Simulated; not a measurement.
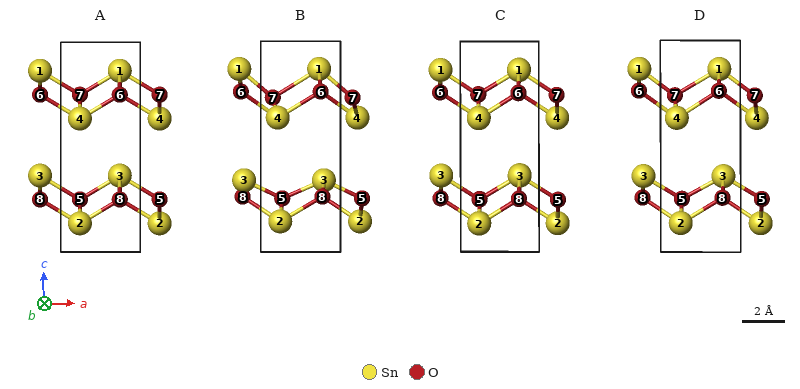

4 geometries from one relaxation of a crystal of SnO (set up in P1), in shuffled order. Style: ball-and-stick. Shown: the cell of the calculation, along the b axis.

Case: cure: more steps.

Computed with an electronic-structure code, DFT PBE, scalar-relativistic, plane waves, PAW. (plane-wave cutoff 420 eV; k-point mesh 6 × 6 × 2; occupations gaussian; smearing width 0.02 eV; no spin polarisation; cell and atoms relaxed; force threshold 0.005 eV/Å; at most 100 steps)

**Put them in the order of the run, from the start to the converged end.**

B, D, C, A. They are steps 0, 1, 2, 7, at +262 meV per atom, +69.7 meV per atom, +16.2 meV per atom relative to the last. After 6 accepted moves (7 points after the start) the energy has fallen by 262 meV per atom. Largest force component: 5.1 eV/Å at the start, 0.0029 eV/Å at the end. Pressure: 9.59 GPa at the start and −0.01 GPa at the end. At 1 point the geometry stayed and the basis and grid were re-selected for the new cell (energy shift of 0.3 meV per atom at most each time). The atom that moves furthest relative to the cell is O7 (0.39 Å roughly along [3 0 1]). By element the largest moves are O 0.39 Å, Sn 0.34 Å. The drawn cell changes as follows: a 3.871 → 3.868 Å (−0.1 %), b 3.871 → 3.867 Å (−0.1 %), c 10.222 → 10.170 Å (−0.5 %); the volume changes by −0.7 %. Among the contacts that change: Sn1–O7 2.642 → 2.255 Å, Sn4–O7 1.894 → 2.255 Å, Sn3–O8 1.958 → 2.255 Å, Sn4–O7 (another image) 2.476 → 2.255 Å. Among the angles between lasting bonds that change: Sn3–O8–Sn3 135.2° → 118.1°, O8–Sn3–O8 135.2° → 118.1°, Sn2–O8–Sn3 91.1° → 105.3°. The space group (tolerance 0.01 Å) goes from P1 (No. 1) to P4/nmm (No. 129). The run took 3.7 min on 2 threads of Intel(R) Xeon(R) Processor @ 2.50GHz (Skylake/Cascade Lake), with other jobs on the host, peak memory 0.55 GiB.

Limits of the set-up: without a dispersion correction the spacing of layers or molecules that only dispersion holds together is unreliable.
